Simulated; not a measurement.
System: BN, space group R3m (No. 160).

The given structure:
```yaml
crystal:
  lattice:
    - [1.25112, 0.72234, 3.37293]
    - [-1.25112, 0.72234, 3.37293]
    - [0.00000, -1.44467, 3.37293]
  atoms:
    - { symbol: B, position: [0.99967, 0.99967, 0.99967] }
    - { symbol: N, position: [0.33276, 0.33276, 0.33276] }
```

Calculation: homogeneous strain of a crystal along one Voigt pattern with engineering shear, fractional coordinates fixed, by plane-wave density functional theory with PAW datasets, free energies less that of the undisturbed cell; scalar-relativistic. Level: PBE with D3(BJ), no spin polarisation.

- wave cutoff: 420 eV
- k mesh: 12×12×12
- occupations: Gaussian
- smearing width: 0.05 eV
- k shift: (0, 0, 0) (mesh steps)
- start: as given
- strain pattern: (0, 0, 0, 1, 0, 0) (xx yy zz yz xz xy with engineering shear)

Describe the result: the energy change and tensile stress summed over the strain pattern against strain. The strain takes the values −0.100, −0.050, 0.000, 0.025, 0.075.

The energy change is 0.64 meV/atom at strain −0.100 and 0.65 meV/atom at 0.075; the lowest computed point is at strain 0.000 (0.00 meV/atom). The tensile stress summed over the strain pattern rises from −0.186 GPa at strain −0.100 to 0.323 GPa at 0.075, and changes sign near 0.000.

| strain | energy change (meV/atom) | tensile stress summed over the strain pattern (GPa) |
| --- | --- | --- |
| −0.100 | 0.64 | −0.186 |
| −0.050 | 0.20 | −0.112 |
| 0.000 | 0.00 | 0.000 |
| 0.025 | 0.07 | 0.083 |
| 0.075 | 0.65 | 0.323 |

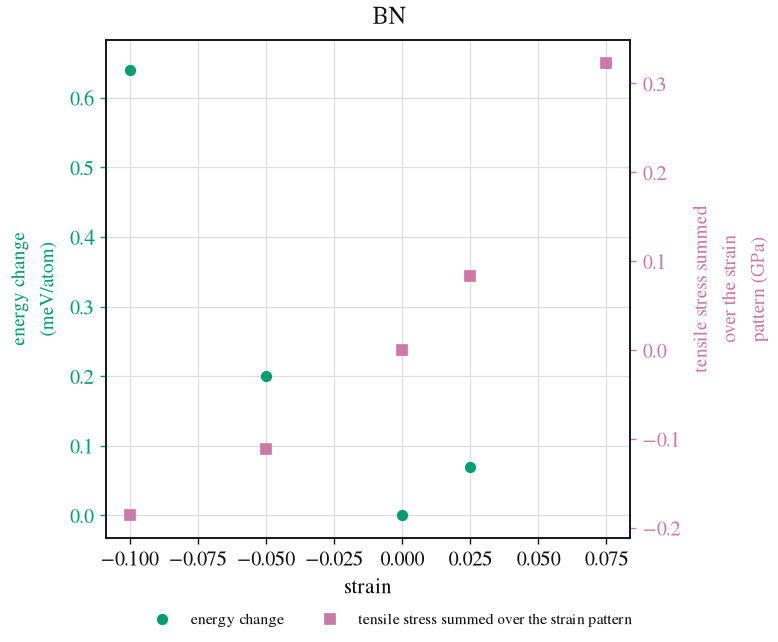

Keep in mind: reference crystal is not relaxed.

Run times: 5 of the runs behind this (PBE+D3(BJ) single point; inputs of 2 atoms) took 2.6 to 6.1 s of wall time each (median 6 s), on one thread (processor not recorded). Launch command: `dft run input.yaml --threads 1 --pin off --max-ram 1228MiB --backend cpu --events-out ev --progress --plain --runs-dir out`. The program was a development build.
